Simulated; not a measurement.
# Li2S: energies, forces and stress near the listed structure, part 2 of 2

A set of self-consistent runs on Li2S under random distortions, swapped elements, other functionals, to map its energy surface near the listed cell.

DFT PBE, scalar-relativistic, plane waves, PAW. Earlier steps stand in the parts before.

## Step 7: Functional and cell changed: r2SCAN

The change: strain xx, yy, zz, yz, xz, xy = +3.5, +3.5, +3.5, +0.0, +0.0, +0.0 %.

input.yaml reads:

```yaml
crystal:
  lattice:
    - [0.0, 2.9534619, 2.9534619]
    - [2.9534619, 0.0, 2.9534619]
    - [2.9534619, 2.9534619, 0.0]
  atoms:
    - { symbol: Li, position: [0.25, 0.25, 0.25] }
    - { symbol: Li, position: [0.75, 0.75, 0.75] }
    - { symbol: S, position: [0.0, 0.0, 0.0] }
basis:
  ecutwfc: 500
kpoints:
  mp_grid: { grid: [8, 8, 8] }
hamiltonian:
  xc: r2scan
scf:
  occupations: { method: gaussian, width: 0.02 }
output:
  forces: true
  stress: true
  eigenvalues: true
```

Started as:

```bash
> dft run input.yaml --threads 1 --pin off --max-ram 1331MiB --backend cpu --events-out ev --progress --plain --runs-dir out
```

Standard output, shortened:

```text
Warning: RAYON_NUM_THREADS=1 ignored (pool sized by the plan → 1); use --threads N
[...]
Pseudopotentials: kind: paw
Pseudopotential: Li, paw, valence charge 3, recommended cutoff 500 eV (meta_gga), Li.paw
Pseudopotential: S, paw, valence charge 6, recommended cutoff 500 eV (meta_gga), S.paw
Functional definition: r2SCAN
[...]
Crystal: 3 atoms, lattice volume = 51.526 Å³
Basis set: ecut = 500 eV, 1291 PW (Γ), exchange–correlation on 128×128×128 points (64 copies of the dense FFT grid, shifted against one another)
Bands: 10, of which v1, the nominal top of the filled ones, is band 6 counted from 1 (5 counted from 0)
Symmetry: 48 space group operations
Space group: Fm-3m (ITA 225), of the structure as read, at distance tolerance 3.7e-5 Å
k-points: 29 of 512
[...]
SCF iter   1: F=—  HF=-1320.488104 eV  |F-HF|=—  |Δ(HF+E_count)|=         —  Δρ=3.50e-3  dr2=3.36e-3  dr2_τ=4.66e-3  ethr=1.77e-3  ⟨swp⟩=5.8  Hψ=1931  notcnv=0
[...]
SCF iter   7: F=-1320.545060 eV  HF=-1320.545060 eV  |F-HF|=8.26e-10  |Δ(HF+E_count)|=   6.57e-8  Δρ=3.30e-6  dr2=7.59e-9  dr2_τ=1.29e-10  ethr=8.33e-10  ⟨swp⟩=5.0  Hψ=1357  notcnv=0
[...]
SCF converged after 7 iterations
Free energy (F): -1320.545060 eV
[...]
E sigma→0 (E₀):  -1320.545060 eV
Fermi energy:    3.324691 eV
[...]
--- Forces (eV/Å), atoms counted from 1 ---
  atom   1  Li     0.00000000    -0.00000000    -0.00000000
  atom   2  Li    -0.00000000     0.00000000     0.00000000
  atom   3  S     -0.00000000     0.00000000    -0.00000000
[...]
--- Stress (GPa, compression-positive) ---
       -3.812910       0.000000      -0.000000
        0.000000      -3.812910      -0.000000
        0.000000      -0.000000      -3.812910
  P = ⅓ Tr σ = -3.8129 GPa (-38.129 kbar)
--- Band table (eV; the first three rows and the last of 29) ---
  k-point 0: bands = ["-44.3535", "-44.3269", "-9.8622", "1.3644", "1.3644", "1.3644", "5.7412", "8.2153", "8.2153", "8.2153"]
[...]
```

It took 6 s on 1 thread of an x86-64 CPU, shared host; peak memory 0.46 GiB.

## Step 8: One element swapped, cell strained: Li → Rb, first probe

The change: Rb takes all sites of Li, and lengths are scaled by 1.306 as a first guess of the size; strain xx, yy, zz, yz, xz, xy = +3.3, +3.3, +3.3, +0.0, +0.0, +0.0 %.

input.yaml reads:

```yaml
crystal:
  lattice:
    - [0.0, 3.8503084415, 3.8503084415]
    - [3.8503084415, 0.0, 3.8503084415]
    - [3.8503084415, 3.8503084415, 0.0]
  atoms:
    - { symbol: Rb, position: [0.25, 0.25, 0.25] }
    - { symbol: Rb, position: [0.75, 0.75, 0.75] }
    - { symbol: S, position: [0.0, 0.0, 0.0] }
basis:
  ecutwfc: 420
kpoints:
  mp_grid: { grid: [4, 4, 4] }
hamiltonian:
  xc: pbe
scf:
  occupations: { method: gaussian, width: 0.1 }
output:
  forces: true
  stress: true
  eigenvalues: true
```

Started as:

```bash
> dft run input.yaml --threads 1 --pin off --max-ram 1331MiB --backend cpu --events-out ev --progress --plain --runs-dir out
```

Standard output, shortened:

```text
[...]
SCF converged after 6 iterations
Free energy (F): -7439.792804 eV
[...]
E sigma→0 (E₀):  -7439.792804 eV
Fermi energy:    4.426933 eV
[...]
--- Forces (eV/Å), atoms counted from 1 ---
  atom   1  Rb     0.00000000    -0.00000000     0.00000000
  atom   2  Rb     0.00000000    -0.00000000    -0.00000000
  atom   3  S     -0.00000000     0.00000000     0.00000000
[...]
--- Stress (GPa, compression-positive) ---
        0.897044      -0.000000      -0.000000
       -0.000000       0.897044       0.000000
       -0.000000      -0.000000       0.897044
  P = ⅓ Tr σ = 0.8970 GPa (8.970 kbar)
--- Band table (eV; the first three rows and the last of 8) ---
  k-point 0: bands = ["-22.8364", "-22.7105", "-7.1077", "-7.1077", "-7.1077", "-6.7063", "-6.7063", "-6.7063", "-6.2927", "2.9800", "2.9800", "2.9800", "5.4582", "8.0836", "8.0836", "10.1115"]
[...]
```

It took 2.6 s on 1 thread of an x86-64 CPU, shared host; peak memory 0.35 GiB.

## Step 9: Substitution of an element, cell strained: Li → Rb

input.yaml, as its differences from that of step 8:

```diff
@@ -12,3 +12,3 @@
 kpoints:
-  mp_grid: { grid: [4, 4, 4] }
+  mp_grid: { grid: [6, 6, 6] }
 hamiltonian:
@@ -16,3 +16,3 @@
 scf:
-  occupations: { method: gaussian, width: 0.1 }
+  occupations: { method: gaussian, width: 0.02 }
 output:
@@ -21 +21,6 @@
   eigenvalues: true
+  populations: true
+  write_density: true
+  write_potential: true
+  elf: true
+  volumetric_format: npy
```

Started as:

```bash
> dft run input.yaml --threads 1 --pin off --max-ram 1331MiB --backend cpu --events-out ev --progress --plain --runs-dir out
```

Standard output, shortened:

```text
Warning: RAYON_NUM_THREADS=1 ignored (pool sized by the plan → 1); use --threads N
[...]
[... 4 set-up lines as earlier in the session ...]
[...]
Crystal: 3 atoms, lattice volume = 114.161 Å³
Basis set: ecut = 420 eV, 2229 PW (Γ), exchange–correlation on 80×80×80 points (8 copies of the dense FFT grid, shifted against one another)
Bands: 16, of which v1, the nominal top of the filled ones, is band 12 counted from 1 (11 counted from 0)
[... 2 set-up lines as earlier in the session ...]
k-points: 16 of 216
[...]
SCF iter   1: F=—  HF=-7439.792271 eV  |F-HF|=—  |Δ(HF+E_count)|=         —  Δρ=2.24e-4  dr2=9.46e-5  ethr=1.77e-3  ⟨swp⟩=8.5  Hψ=1582  notcnv=0
[...]
SCF converged after 6 iterations
Free energy (F): -7439.793011 eV
[...]
E sigma→0 (E₀):  -7439.793011 eV
Fermi energy:    4.422003 eV
[...]
--- Forces (eV/Å), atoms counted from 1 ---
  atom   1  Rb     0.00000000     0.00000000     0.00000000
  atom   2  Rb     0.00000000    -0.00000000    -0.00000000
  atom   3  S     -0.00000000     0.00000000     0.00000000
[...]
--- Stress (GPa, compression-positive) ---
        0.897395       0.000000      -0.000000
        0.000000       0.897395      -0.000000
        0.000000      -0.000000       0.897395
  P = ⅓ Tr σ = 0.8974 GPa (8.974 kbar)
--- Band table (eV; the first three rows and the last of 16) ---
  k-point 0: bands = ["-22.8364", "-22.7105", "-7.1077", "-7.1077", "-7.1077", "-6.7063", "-6.7063", "-6.7063", "-6.2932", "2.9796", "2.9796", "2.9796", "5.4579", "8.0835", "8.0835", "10.1113"]
[...]
--- Löwdin populations: 3 sites ---
  site symbol       q [e]
     0     Rb      8.2852
     1     Rb      8.2852
     2      S      7.2524
  spilling = 0.007382 (of n_electrons = 24.000000)
```

It took 5.2 s on 1 thread of an x86-64 CPU, shared host; peak memory 0.36 GiB.

Per atom:

| atom | Löwdin electrons |
| --- | --- |
| Rb1 | 8.29 |
| Rb2 | 8.29 |
| S3 | 7.25 |

The Löwdin counts miss 0.18 of the 24 electrons, which the atomic orbitals do not span, so they are no charges.

The maps below are laid out on this run's own conventional cell (a, b, c = 7.701, 7.701, 7.701 Å).

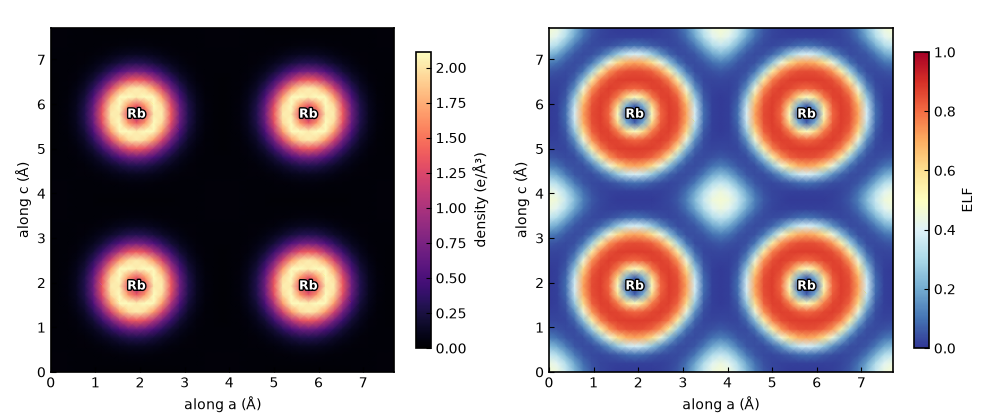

Density (left) and ELF (right) in a lattice plane of the grid's cell (edges 7.70 and 7.70 Å, at 0.250 of the third edge), which holds Rb. Only atoms in the plane are labelled. Both are smooth fields of the valence electrons: close to the nuclei they are not physical.

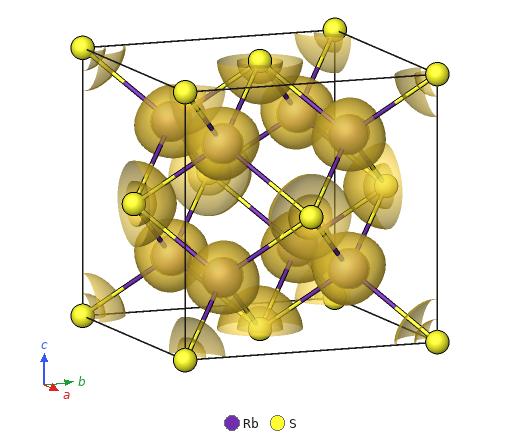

Surface of ELF = 0.81, drawn in one cell.

The highest ELF values outside the cores: 0.87 in the shell around S, 0.9 Å from S.

## Step 10: All points side by side

This closing draws on all 2 parts.

| step | case | energy (meV/atom) | pressure (GPa) | largest force (eV/Å) | gap on the mesh (eV) |
| --- | --- | --- | --- | --- | --- |
| 3 | substitution of an element, cell strained: Li → Rb | n/a | 0.3 | 0.00 | 2.01 |
| 4 | a random distortion, cell strained | +0.0 | 3.4 | 0.15 | 3.26 |
| 7 | functional and cell changed: r2SCAN | n/a | -3.8 | 0.00 | 3.92 |
| 9 | substitution of an element, cell strained: Li → Rb | n/a | 0.9 | 0.00 | 2.07 |

Energies are counted from step 4, with the smearing taken to zero. Other atoms or functionals have another zero of energy (n/a). 

These are semilocal Kohn-Sham gaps, which aren't the measured quantity. Such gaps usually fall short of the measured ones.
